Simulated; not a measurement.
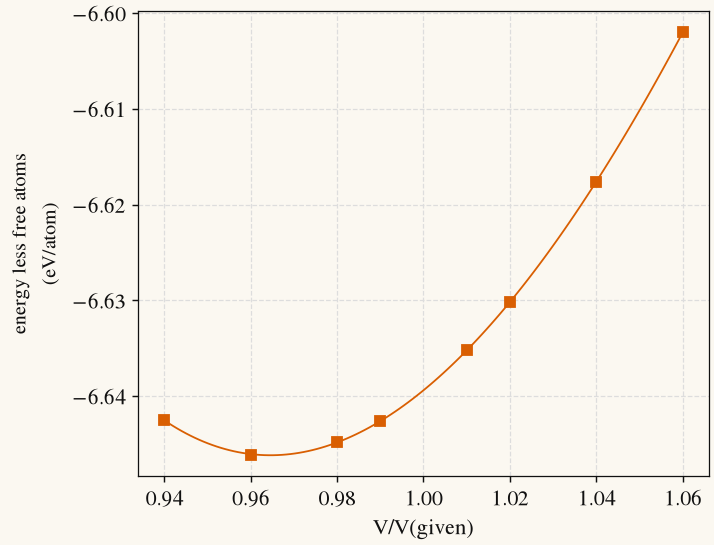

Plotted: energy less free atoms against V/V(given).

How it was computed, with an electronic-structure code: periodic Kohn-Sham DFT of a crystal at fixed atoms, scaled to the stated factor times the given cell; pressure positive in compression, energy less spherical unpolarised free atoms. Level: LDA.

Q: For which of these solids was it computed?
A. Si, Fd-3m (No. 227), 20.0 Å³/atom
B. BaO, Fm-3m (No. 225), 20.8 Å³/atom
C. InP, Fm-3m (No. 225), 23.3 Å³/atom

A: B, BaO: energy less free atoms from −6.6461 eV/atom to −6.6020 eV/atom, V0 20.06 Å³/atom, B0 85.8 GPa. The others give: InP, energy less free atoms from −4.6069 eV/atom to −4.4416 eV/atom; Si, energy less free atoms from −5.9534 eV/atom to −5.9222 eV/atom.

For BaO, limits of the calculation: no spin-orbit coupling on heavy atoms.

For InP, limits of the calculation: the volumes run don't bracket the minimum of the energy, so any equilibrium value is extrapolated.

Timing: 20 timed runs behind this (inputs of 2 atoms) took 6.4 to 8.6 s of wall time each (median 7.9 s), on one thread of Arm Neoverse V2 or Intel Xeon Platinum 8488C (Sapphire Rapids). The hosts were shared with other jobs. The program was a development build.
